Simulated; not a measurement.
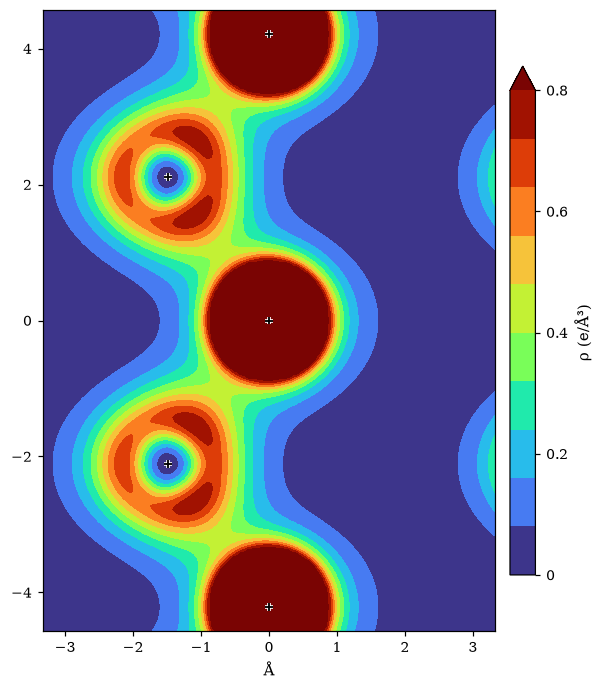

The valence charge density (pseudo) on a plane through atoms (crosses mark nuclei in the plane).

The calculation used Kohn-Sham DFT of a periodic cell, PBE, built-in PAW.

Candidates:
A. TaP, a = 3.39 Å, b = 3.39 Å, c = 11.63 Å, α = 90.00°, β = 90.00°, γ = 90.00°. Space group I4₁md; a cell that goes back to a database of computed crystals (as listed there, or changed since), not necessarily the ambient phase; computed pressure about −9 GPa in this cell.
B. InP, a = 5.96 Å, b = 5.96 Å, c = 5.96 Å, α = 90.00°, β = 90.00°, γ = 90.00°. Space group F-43m.
C. RbBr, a = 4.04 Å, b = 4.04 Å, c = 4.04 Å, α = 90.00°, β = 90.00°, γ = 90.00°. Space group Pm-3m; a cell that goes back to a database of computed crystals (as listed there, or changed since), not necessarily the ambient phase; computed pressure about 2 GPa in this cell.

Which system is this?

Candidate B: InP on the (101) plane of the conventional cell, which holds In and P. In–P (2.58 Å): ρ at the midpoint is about 0.43 e/Å³.

Wall times: PBE cell relaxation (2 atoms), 4.9 s on 2 threads; PBE single point (2 runs, 2 to 4 atoms), 1.1 to 22 s each on 1 to 2 threads. They ran on Arm Neoverse V1 or Intel Xeon at 2.3 GHz. This isn't a like-for-like benchmark. The hosts were shared, so the times are rough. The program was a development build.
